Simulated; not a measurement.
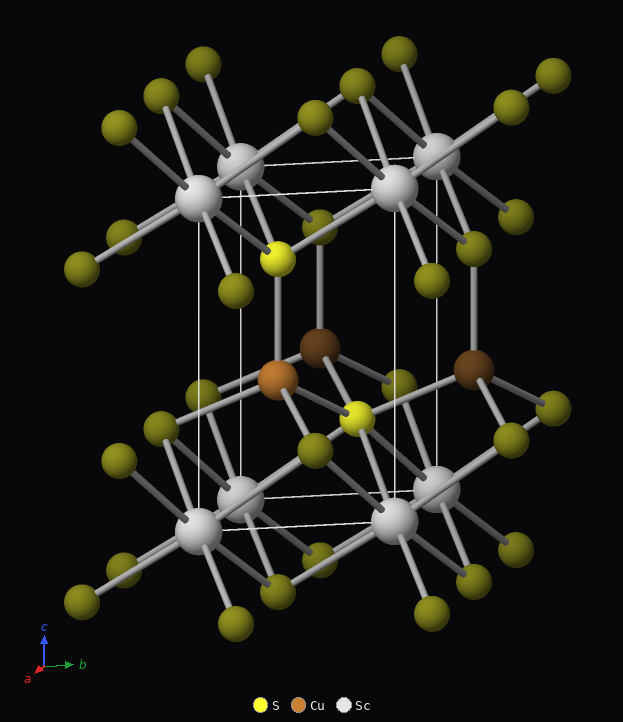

This ball-and-stick model is shown slightly off an axis. The frame is the conventional unit cell; atoms at its boundary are shown with their periodic copies. Outside the box, the atoms bonded to those within are drawn, in fainter colours. Cell: a = 3.76 Å, b = 3.76 Å, c = 6.14 Å, α = 90.00°, β = 90.00°, γ = 120.00°.

The geometry is that of a structure as deposited in the Crystallography Open Database, scaled to 102.0 % of the listed volume, without relaxation. The program was used for an electronic-structure calculation on it.

> State composition, symmetry and coordination.

Chemical formula ScCuS$_{2}$. The symmetry is that of P3m1 (No. 156), on a primitive hexagonal lattice. With Z = 1, the cell contains 1 Sc, 1 Cu, 2 S. Cu bonds to four S in a distorted tetrahedral arrangement at about 2.2 to 2.4 Å. About every Sc there are six S in an octahedral arrangement at about 2.6 to 2.7 Å. S takes two kinds of site: 1c with three Sc and one Cu (about 2.6 Å to Sc, 2.2 Å to Cu); 1b with three Cu and three Sc in a distorted octahedral arrangement (about 2.4 Å to Cu, 2.7 Å to Sc). The bonds build a three-dimensional framework.

Results below were computed with DFT, PAW plane waves, r2SCAN; the settings were a basis cut at 500 eV, k-points about 0.26 Å⁻¹ apart, Fermi-Dirac smearing of 0.015 eV, no spin polarisation.

> What is the electronic character?

A semiconductor at this level, with a gap of 1.12 eV on the k-mesh.

> What does a Bader analysis give?

Sc +1.85 e; Cu +0.56 e; S -1.23 to -1.19 e.

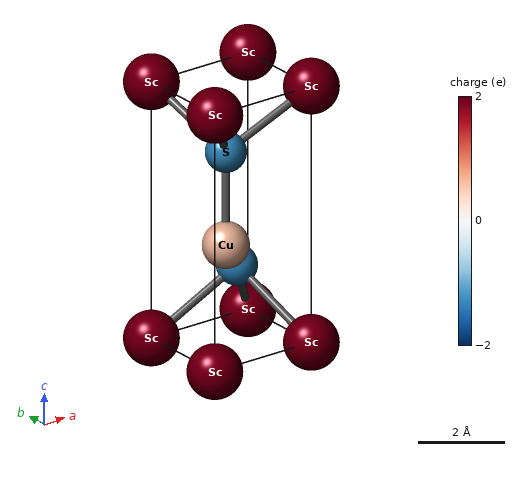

The atoms coloured by those charges. The run's cell of 4 atoms is drawn, so axes and origin can differ from the first picture.

> Is this an equilibrium geometry for the method given?

No. The largest force is 0.31 eV/Å. The pressure is -2.9 GPa, so the cell would contract.

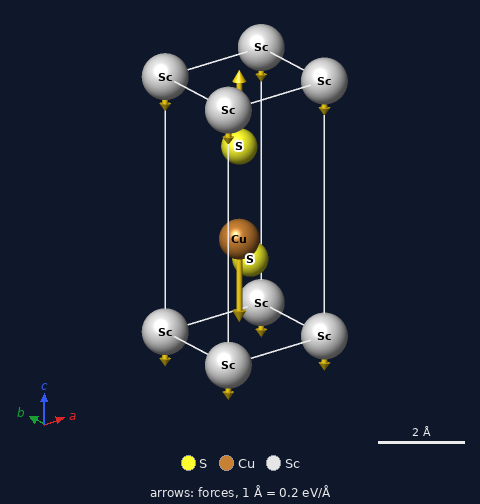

The forces as arrows. The run's cell of 4 atoms is drawn, so axes and origin can differ from the first picture.

The run behind this (4 atoms in its input) needed 95 s (wall time) on one thread (processor not recorded). The program was a development build.
